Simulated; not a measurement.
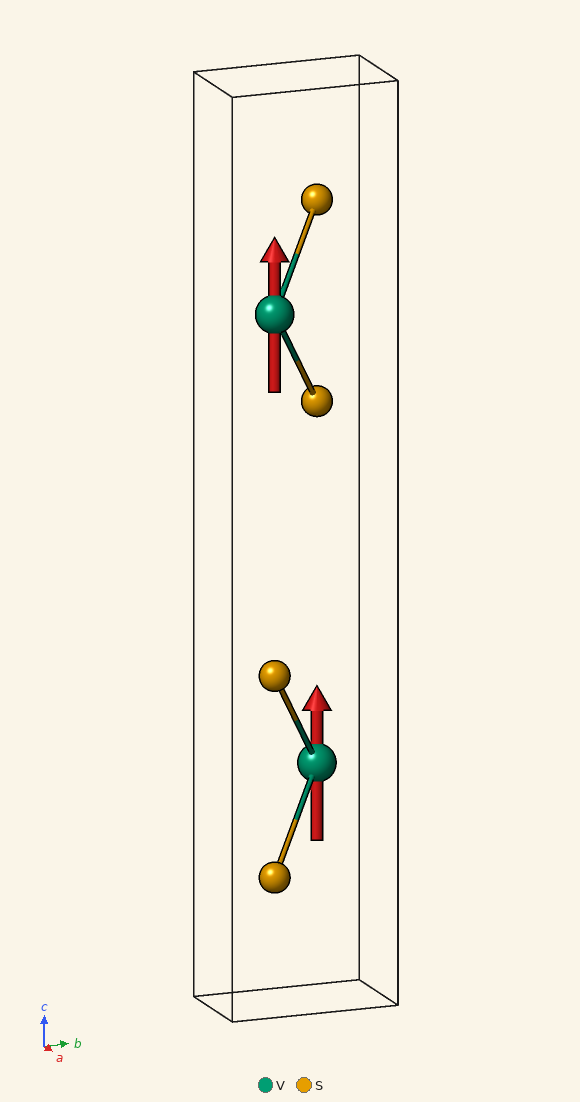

An orthographic ball-and-stick view of the structure, slightly off an axis. The box is the simulation cell; atoms on or close to its faces, edges and corners are drawn wherever they repeat. Arrows are the site magnetic moments above 0.25 μB (those induced on non-metal atoms are left out); longer means larger, and red and blue are up and down (without spin-orbit coupling the axis itself is arbitrary).

This is the state reached for VS2. Method used: unnamed code, DFT PBE, scalar-relativistic, plane waves, PAW. It ran with plane-wave cutoff 420 eV, the zone sampled with 12×12×4 points, Gaussian smearing of 0.2 eV, collinear spins.

**Read the magnetic state from the picture.**

Ferromagnetic (within this cell). Site moments: 2 V +0.7 μB. The net spin moment of the whole cell is 1.7 μB, including what lies between the atoms and on sites without an arrow.

Provenance: a structure listed in the Materials Project. Earlier steps of the study may have refined or changed the cell and positions. A calculation with the program used it as input.
